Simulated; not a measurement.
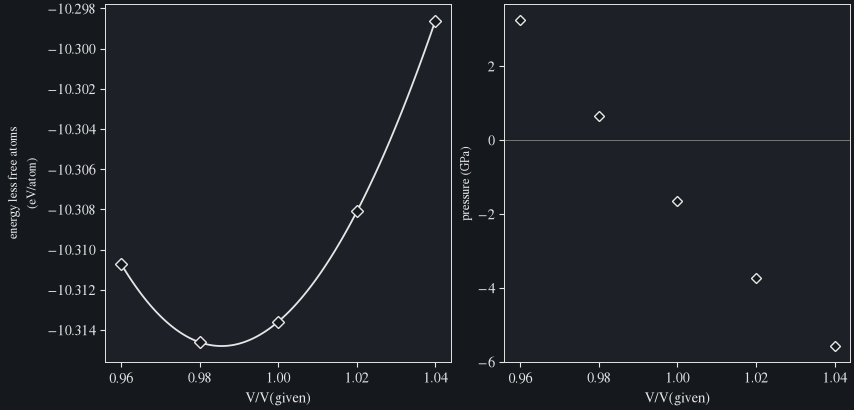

The figure shows the energy less free atoms and pressure against V/V(given) for EuN, space group Fm-3m (No. 225).

The given structure:
```yaml
crystal:
  lattice:
    - [0.00000, 2.53470, 2.53470]
    - [2.53470, 0.00000, 2.53470]
    - [2.53470, 2.53470, 0.00000]
  atoms:
    - { symbol: Eu, position: [0.00000, 0.00000, 0.00000] }
    - { symbol: N, position: [0.50000, 0.50000, 0.50000] }
```

Calculation: periodic Kohn-Sham DFT of a crystal at fixed atoms, scaled to the stated factor times the given cell; pressure positive in compression, energy less spherical unpolarised free atoms. Level: PBE, collinear spin. The state reached is ferromagnetic.

| setting | value |
| --- | --- |
| method | all-electron LAPW |
| relativity | scalar |
| k mesh | 11×11×11 |
| occupations | Fermi–Dirac |
| smearing width | 0.08 eV |
| basis error target | 0.5 (meV/atom) |
| nucleus | Gaussian |

V(given) is 16.28 Å³/atom.

### Give the fitted equation-of-state parameters.

A third-order Birch–Murnaghan fit gives V0 = 16.05 Å³/atom, B0 = 116 GPa and B′ = 4.0.

### What does the pressure do across the range?

It falls from 3.236 GPa at V/V(given) 0.96 to −5.571 GPa at 1.04, and changes sign near 0.99.

Limits of the calculation: no spin-orbit coupling on heavy atoms; open f shell, the state may not be the lowest.

Cost: 5 timed runs behind this (inputs of 2 atoms) took 39 to 52 s of wall time each (median 42 s), on one thread (processor not recorded). The program was a development build.
